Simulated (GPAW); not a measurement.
# MgO2 (Pa-3) in GPAW: reference runs

How does MgO2 come out in PBEsol? The cell is run as given.

All numbers are computed with GPAW 26.7.0; they aren't measurements. Logs are shortened: lines on timing, memory, paths and dates and some standing lists are left out, and cuts for length are marked. The log counts tension as positive stress, the text compression.

## Step 1: Starting point

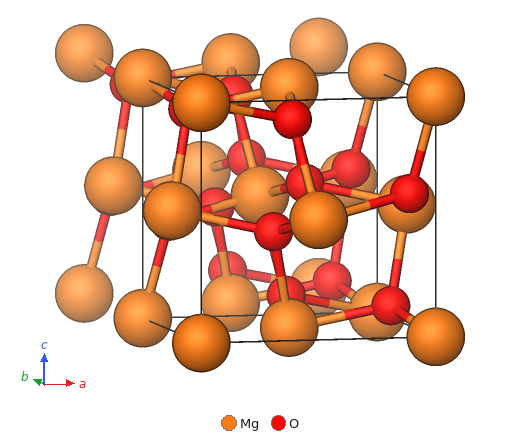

The structure, seen slightly off an axis (magnesium orange, oxygen red).

The cell is a database's computed one.

## Step 2: Single point, PBEsol

The input, run.py:

```python
from ase import Atoms
from ase.dft.bandgap import bandgap
from ase.io import write
from ase.units import GPa
from gpaw import GPAW, PW, setup_paths

setup_paths.insert(0, '.')

atoms = Atoms(['Mg', 'Mg', 'Mg', 'Mg', 'O', 'O', 'O', 'O', 'O', 'O', 'O', 'O'],
              cell=[[4.82861247, 0.0, 0.0],
                    [0.0, 4.82861247, 0.0],
                    [0.0, 0.0, 4.82861247]],
              scaled_positions=[[0.0, 0.0, 0.0],
                                [0.5, 0.0, 0.5],
                                [0.5, 0.5, 0.0],
                                [0.0, 0.5, 0.5],
                                [0.58942444, 0.91057556, 0.08942444],
                                [0.91057556, 0.08942444, 0.58942444],
                                [0.08942444, 0.58942444, 0.91057556],
                                [0.41057556, 0.41057556, 0.41057556],
                                [0.58942444, 0.58942444, 0.58942444],
                                [0.91057556, 0.41057556, 0.08942444],
                                [0.08942444, 0.91057556, 0.41057556],
                                [0.41057556, 0.08942444, 0.91057556]],
              pbc=True)

calc = GPAW(mode=PW(800),
            xc='PBEsol',
            kpts={'size': (6, 6, 6), 'gamma': True},
            occupations={'name': 'fermi-dirac', 'width': 0.05},
            nbands=71,
            convergence={'density': 1e-05, 'energy': 1e-05},
            maxiter=150,
            txt='gpaw.txt')
atoms.calc = calc
energy = atoms.get_potential_energy()
forces = atoms.get_forces()
stress = atoms.get_stress()
calc.write('gs.gpw')
write('result.traj', atoms)
print(f'Energy: {energy:.6f} eV')
print('Forces (eV/A):')
print(forces.round(4))
print('Stress (GPa):', (stress / GPa).round(3))
print('Fermi level:', round(calc.get_fermi_level(), 4), 'eV')
print(f'Gap: {bandgap(calc)[0]:.4f} eV, direct: {bandgap(calc, direct=True)[0]:.4f} eV')
```

Potentials or basis: PAW data sets generated in the run's folder for this functional, pw.

Command:

```sh
$ gpaw-setup -f PBEsol Mg O
$ OMP_NUM_THREADS=1 python run.py
```

gpaw.txt:

```text
__  _  _
 | _ |_)|_||  |
 |__||  | ||/\| - 26.7.0

Input parameters:
  mode=PW(ecut=800.0),
  convergence={'density': 1e-05, 'energy': 1e-05},
  kpts=MonkhorstPack(size=(6, 6, 6), gamma=True),
  maxiter=150,
  nbands=71,
  occupations=Occupations(name='fermi-dirac', width=0.05),
  xc=XC(name='PBEsol')

Diagonalizing LCAO Hamiltonian
Converting LCAO to pw mode
    .-----------.
   /|           |
  / O           |
 *  | O         |
 | MgO    O     |
 |  |  O    O   |
 |  .--Mg--O----.
 | /     Mg  O /
 |/           /
 Mg----------*

Atoms  # Å, Bohr magnetons
|    | symbol |        x |        y |        z |    initial magnetic moments |
|----|--------|----------|----------|----------|-----------------------------|
|  0 |     Mg | 0.000000 | 0.000000 | 0.000000 | ( 0.0000,  0.0000,  0.0000) |
|  1 |     Mg | 2.414306 | 0.000000 | 2.414306 | ( 0.0000,  0.0000,  0.0000) |
|  2 |     Mg | 2.414306 | 2.414306 | 0.000000 | ( 0.0000,  0.0000,  0.0000) |
|  3 |     Mg | 0.000000 | 2.414306 | 2.414306 | ( 0.0000,  0.0000,  0.0000) |
|  4 |      O | 2.846102 | 4.396817 | 0.431796 | ( 0.0000,  0.0000,  0.0000) |
|  5 |      O | 4.396817 | 0.431796 | 2.846102 | ( 0.0000,  0.0000,  0.0000) |
|  6 |      O | 0.431796 | 2.846102 | 4.396817 | ( 0.0000,  0.0000,  0.0000) |
|  7 |      O | 1.982510 | 1.982510 | 1.982510 | ( 0.0000,  0.0000,  0.0000) |
|  8 |      O | 2.846102 | 2.846102 | 2.846102 | ( 0.0000,  0.0000,  0.0000) |
|  9 |      O | 4.396817 | 1.982510 | 0.431796 | ( 0.0000,  0.0000,  0.0000) |
| 10 |      O | 0.431796 | 4.396817 | 1.982510 | ( 0.0000,  0.0000,  0.0000) |
| 11 |      O | 1.982510 | 0.431796 | 4.396817 | ( 0.0000,  0.0000,  0.0000) |

Unit cell  # Å
| periodic |        x |        y |        z |  lengths |    angles |
|----------|----------|----------|----------|----------|-----------|
|      yes | 4.828612 | 0.000000 | 0.000000 | 4.828612 | 90.000000 |
|      yes | 0.000000 | 4.828612 | 0.000000 | 4.828612 | 90.000000 |
|      yes | 0.000000 | 0.000000 | 4.828612 | 4.828612 | 90.000000 |

Number of symmetries: 6
Symmetry operations  # r_c * U_cc + t_c -> r_c
|   | kind |            matrix            |
|---|------|------------------------------|
| 0 |  E   |  1, 0, 0,  0, 1, 0,  0, 0, 1 |
| 1 |  C3  |  0, 1, 0,  0, 0, 1,  1, 0, 0 |
| 2 |  C3  |  0, 0, 1,  1, 0, 0,  0, 1, 0 |
| 3 |  S6  |  0, 0,-1, -1, 0, 0,  0,-1, 0 |
| 4 |  S6  |  0,-1, 0,  0, 0,-1, -1, 0, 0 |
| 5 |  i   | -1, 0, 0,  0,-1, 0,  0, 0,-1 |

BZ-sampling:
  Number of BZ points: 216
  Number of IBZ points: 40

  Monkhorst-Pack size: [6, 6, 6]
  Monkhorst-Pack shift: [0.08333333333333333, 0.08333333333333333, 0.08333333333333333]

K-points  # in reciprocal-cell coordinates
|     |                                coordinates |     weight |
|-----|--------------------------------------------|------------|
|   0 | (  0.00000000,   0.00000000,   0.00000000) | 0.00462963 |
|   1 | (  0.16666667,   0.00000000,  -0.16666667) | 0.02777778 |
|   2 | (  0.16666667,   0.00000000,   0.00000000) | 0.02777778 |
|   3 | (  0.16666667,   0.16666667,  -0.16666667) | 0.02777778 |
|   4 | (  0.16666667,   0.16666667,   0.00000000) | 0.02777778 |
|   5 | (  0.16666667,   0.16666667,   0.16666667) | 0.00925926 |
|   6 | (  0.33333333,  -0.16666667,  -0.33333333) | 0.02777778 |
|   7 | (  0.33333333,  -0.16666667,  -0.16666667) | 0.02777778 |
|   8 | (  0.33333333,  -0.16666667,   0.00000000) | 0.02777778 |
|   9 | (  0.33333333,  -0.16666667,   0.16666667) | 0.02777778 |
| ... |                                            |            |
|  39 | (  0.50000000,   0.50000000,   0.50000000) | 0.00462963 |

Plane wave coefficients: 5832
Cutoff: 800.0 eV

Spin-components: 1 (collinear spins)
Bands:           71
Projectors:      60
Spin-degeneracy: 2
Datatype:        complex128

Parallelization:
  kpt:    1
  domain: 1
  band:   1

Density:
  Valence electrons: 88.0
  Components: 1
  Grid points: [32 32 32]
  Charge: 0.0  # |e|

Potential:
  Grid points: [32 32 32]

species:
  Mg:
    name:    Magnesium
    Z:       12.0
    valence: 10
    core:    2
    charge:  0.0  # [|e|]
    compensation charges:
      type: gauss
      rc: 0.33  # [Å]
      lmax: 2
    cutoffs:
      filter: 1.86  # [Å]
      core: 0.54  # [Å]
    projectors
    | kind |    occ | energy [eV] | rcut [Å] |
    |------|--------|-------------|----------|
    |   2s |  2.000 |     -79.588 |    1.090 |
    |   3s |  2.000 |      -4.679 |    1.090 |
    |   2p |  6.000 |     -46.550 |    1.085 |
    |   3p |  0.000 |      -1.306 |    1.085 |
    |    d |        |       0.000 |    1.037 |

    Using partial waves for Mg as LCAO basis

  O:
    name:    Oxygen
    Z:       8.0
    valence: 6
    core:    2
    charge:  0.0  # [|e|]
    compensation charges:
      type: gauss
      rc: 0.21  # [Å]
      lmax: 2
    cutoffs:
      filter: 1.17  # [Å]
      core: 0.83  # [Å]
    projectors
    | kind |    occ | energy [eV] | rcut [Å] |
    |------|--------|-------------|----------|
    |   2s |  2.000 |     -23.808 |    0.688 |
    |   2p |  4.000 |      -8.972 |    0.598 |
    |    s |        |       3.404 |    0.688 |
    |    p |        |      18.239 |    0.598 |
    |    d |        |       0.000 |    0.619 |

    Using partial waves for O as LCAO basis

Reference energy: -38022.476817  # eV

eigensolver:
  PPCG
  Converge bands: occupied
  niter=2

density mixing:
  MSR1-Mixer
  Pratt-step length: 0.05
  Maximum mixing coefficient: 0.75
  Old densities: 10
  SVD Regularization: 0.005
  Good broyden scale: 1.0
  Trust region scale: 1.0
  Backstep threshold: 4.0
  History deletion threshold: 6.0
  Fourier metric: weight=20.0, sigma=0.015

occupation numbers:
  Fermi-Dirac:
    width: 0.0500  # eV

poisson solver:
  ecut: 6400.0  # eV

xc functional:
  name: PBEsol with 2 nearest neighbor stencil

convergence criteria:
- Maximum integral of absolute [dens]ity change: 1e-05 electrons / valence electron
- Maximum [total energy] change in last 3 cyles: 1e-05 eV / valence electron
- Maximum integral of absolute [eigenst]ate change: 4e-08 eV^2 / valence electron
maximum number of iterations: 150

SCF iterations
|iter     | |      energy | eigst |  dens |
|---------|-|-------------|-------|-------|
|iter:   1| |  -76.084221 | +0.46 |       |
|iter:   2| |  -75.363204 | -1.19 | -1.00 |
|iter:   3| |  -71.890059 | -0.93 | -1.04 |
|iter:   4| |  -71.764580 | -2.07 | -1.58 |
|iter:   5| |  -71.765685 | -3.22 | -2.26 |
|iter:   6| |  -71.766038 | -5.08 | -2.91 |
|iter:   7| |  -71.766055c| -6.21 | -3.53 |
|iter:   8| |  -71.766054c| -6.94 | -4.38 |
|iter:   9| |  -71.766054c| -7.63c| -4.78 |
|iter:  10| |  -71.766054c| -8.16c| -5.19c|

Converged in 10 steps
Energy contributions relative to reference atoms: (reference = -38022.476817)

Energy contributions:
  Kinetic:          71.700481
  Coulomb:         -64.980055
  Zero:              1.643565
  External:          0.000000
  Xc:              -80.130046
  Entropy:          -0.000000
  Spinorbit:         0.000000
  ----------------------------
  Free energy:     -71.766054
  Extrapolated:    -71.766054

dipole moment: (-13.851367, -13.851367, -13.851367)  # |e|*Ang

Fermi level: 5.429
Eigenvalues  # (at kpt = [0.000, 0.000, 0.000])
| band index |      eig [eV] | occ [0-2] |
|------------|---------------|-----------|
|          0 |       -68.025 |     2.000 |
|        ... |               |           |
|         36 |         2.398 |     2.000 |
|         37 |         2.398 |     2.000 |
|         38 |         2.398 |     2.000 |
|         39 |         3.871 |     2.000 |
|         40 |         3.871 |     2.000 |
|         41 |         3.871 |     2.000 |
[... 8 lines left out ...]
|         50 |        15.160 |     0.000 |
|         51 |        15.160 |     0.000 |
|        ... |               |           |
|         70 |        24.820 |     0.000 |

Gap: 3.890 eV
Transition (v -> c):
  (s=0, k=0, n=43, [0.00, 0.00, 0.00]) -> (s=0, k=7, n=44, [0.33, -0.17, -0.17])
Direct/indirect transitions are different
Direct gap: 4.016 eV
Transition at: (s=0, k=12, n=43, [0.33, 0.00, 0.00])

Forces  # eV/Ang
|        x |        y |        z |
|----------|----------|----------|
|  0.00000 |  0.00000 |  0.00000 |  # Mg   0
|  0.00000 |  0.00000 |  0.00000 |  # Mg   1
|  0.00000 |  0.00000 | -0.00000 |  # Mg   2
|  0.00000 |  0.00000 | -0.00000 |  # Mg   3
| -0.21446 |  0.21446 | -0.21445 |  # O    4
|  0.21446 | -0.21445 | -0.21446 |  # O    5
| -0.21445 | -0.21446 |  0.21446 |  # O    6
|  0.21450 |  0.21450 |  0.21450 |  # O    7
| -0.21450 | -0.21450 | -0.21450 |  # O    8
|  0.21445 |  0.21446 | -0.21446 |  # O    9
| -0.21446 |  0.21445 |  0.21446 |  # O   10
|  0.21446 | -0.21446 |  0.21445 |  # O   11

Stress tensor  # eV/Ang^3
|         x |         y |         z |
|-----------|-----------|-----------|
| -0.005631 |  0.000000 |  0.000000 |
|  0.000000 | -0.005631 |  0.000000 |
|  0.000000 |  0.000000 | -0.005631 |

# Writing to gs.gpw (mode='')
```

Wall time 2.9 min (1 thread of Intel Xeon Platinum 8375C at 2.90GHz (Ice Lake), shared host); peak memory 0.55 GiB.

What came out:

| Property | Result |
| --- | --- |
| Free energy | -71.7661 eV |
| Pressure | 0.9 GPa |
| Largest force | 0.372 eV/Å |
| Band gap on the k mesh | 3.89 eV, indirect (least direct gap 4.02 eV) |

Forces in eV/Å, atoms in the order of the input:
```
Mg   0.000  0.000  0.000
Mg   0.000  0.000  0.000
Mg   0.000  0.000  0.000
Mg   0.000  0.000  0.000
O   -0.214  0.214 -0.214
O    0.214 -0.214 -0.214
O   -0.214 -0.214  0.214
O    0.214  0.214  0.214
O   -0.214 -0.214 -0.214
O    0.214  0.214 -0.214
O   -0.214  0.214  0.214
O    0.214 -0.214  0.214
```

A k mesh can miss the band edges. As with any semilocal functional, this PBEsol gap is likely too small.
